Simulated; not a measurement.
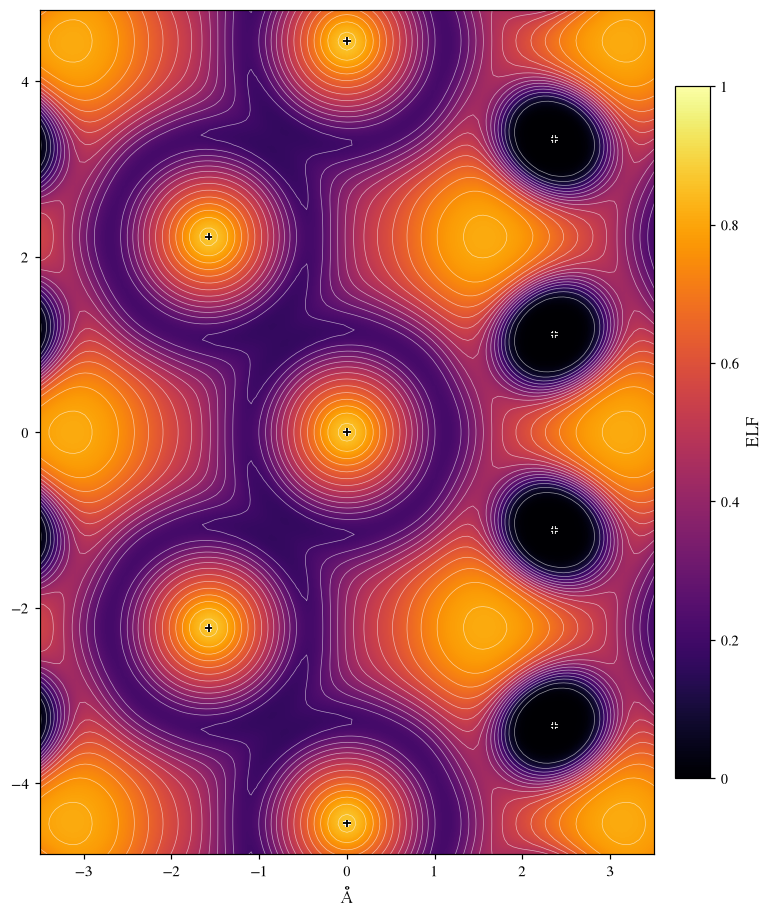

The ELF on a plane through atoms (crosses mark nuclei in the plane).

Method: DFT, PAW plane waves, r2SCAN, spin-orbit.

Candidates:
A. Be2Ag, a = 6.31 Å, b = 6.31 Å, c = 6.31 Å, α = 90.00°, β = 90.00°, γ = 90.00°. Space group Fd-3m; computed pressure about 5 GPa in this cell.
B. LuB2Ru3, a = 5.39 Å, b = 5.39 Å, c = 2.99 Å, α = 90.00°, β = 90.00°, γ = 120.00°. Space group P6/mmm; computed pressure about 6 GPa in this cell.

Which system is this?

Candidate A: Be2Ag on the (101) plane of the conventional cell, which holds Ag and Be. Be–Be (2.23 Å): the ELF peaks at about 0.70 between the atoms. Be–Ag (2.61 Å): the ELF is about 0.25 at the midpoint: no shared electron pair shows on this line.

Of two timed runs behind this (inputs of 6 atoms), the shorter took 60 s of wall time and the longer 87 s, on 2 threads (processor not recorded). The program was a development build.
